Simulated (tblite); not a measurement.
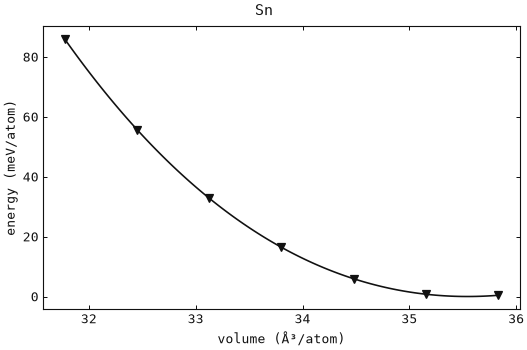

Plotted: energy against volume for Sn, space group Fd-3m (No. 227).

Cell as given: a = 4.573 Å, b = 4.573 Å, c = 4.573 Å, α = 60.00°, β = 60.00°, γ = 60.00°; 2 atoms.

Computed with tblite 0.8.0: tight-binding or semiempirical theory, no spin polarisation; energies at scaled volumes of the given cell, shape and fractions fixed, counted from the fit's minimum, third-order Birch-Murnaghan fit. Level: GFN1-xTB.

k mesh 1×1×1; occupations Fermi–Dirac; smearing width 0.05 eV; potentials the method's own minimal valence basis; program settings supercell 3,3,3.

Give the values behind the plot as a table.

```json
{"volume (Å³/atom)": "31.77", "energy (meV/atom)": "85.96"}
{"volume (Å³/atom)": "32.45", "energy (meV/atom)": "55.75"}
{"volume (Å³/atom)": "33.13", "energy (meV/atom)": "32.82"}
{"volume (Å³/atom)": "33.80", "energy (meV/atom)": "16.43"}
{"volume (Å³/atom)": "34.48", "energy (meV/atom)": "5.92"}
{"volume (Å³/atom)": "35.16", "energy (meV/atom)": "0.75"}
{"volume (Å³/atom)": "35.83", "energy (meV/atom)": "0.41"}
```

Caveats: gamma point supercell.

Cost: 8 timed runs behind this took 1.3 to 9.6 s of wall time each (median 1.4 s), on one thread of Arm Neoverse V2. The hosts were shared with other jobs.
